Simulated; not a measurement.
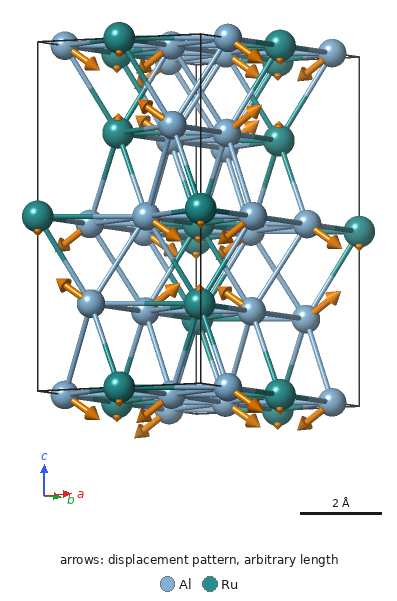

One vibrational mode of a crystal of Al$_{2}$Ru at the zone centre. Displacements are drawn as orange arrows; their common scale and sign are arbitrary. Style: ball-and-stick. Shown: the conventional cell (4 times the calculation's cell), from a free direction. Lengths and directions refer to the drawn axes.

Theory: DFT LDA, scalar-relativistic, plane waves, PAW.

The input:
```yaml
crystal:
  lattice:
    - [0.0, 3.9579375332, 4.3507976798]
    - [2.3322633091, 0.0, 4.3507976798]
    - [2.3322633091, 3.9579375332, 0.0]
  atoms:
    - { symbol: Al, position: [0.0788628326, 0.4211371674, 0.0788628326] }
    - { symbol: Al, position: [0.4211371674, 0.0788628326, 0.4211371674] }
    - { symbol: Al, position: [0.1711371674, 0.8288628326, 0.1711371674] }
    - { symbol: Al, position: [0.8288628326, 0.1711371674, 0.8288628326] }
    - { symbol: Ru, position: [0.75, 0.75, 0.75] }
    - { symbol: Ru, position: [0.5, 0.5, 0.5] }
basis:
  ecutwfc: 420
kpoints:
  mp_grid: { grid: [10, 10, 10] }
hamiltonian:
  xc: lda
scf:
  occupations: { method: gaussian, width: 0.01 }
output:
  eigenvalues: true
phonons:
  method: dfpt
  eigenvectors: true
```

Launched with:
```bash
dft run input.yaml --threads 2 --pin off --max-ram 6144MiB --backend cpu --events-out ev --progress --plain --runs-dir out
```

Frequencies are those without the non-analytic (LO–TO) term.

Give the symmetry, activity and frequency of this mode.

Answer. This is the B₁g mode at 386 cm⁻¹, optical level 12 of 15, counted from below, Raman-active by symmetry. Atoms of one kind move against one another, with no net shift of any sublattice; the kinetic energy is shared as Al 94 %, Ru 6 %.

Run time: a run of the LDA phonon calculation behind this took 2.2 min (wall time) on 2 threads of Intel Xeon 6975P-C (Granite Rapids), with a peak memory of 2.2 GiB. The host was shared with other jobs. The program was a development build.
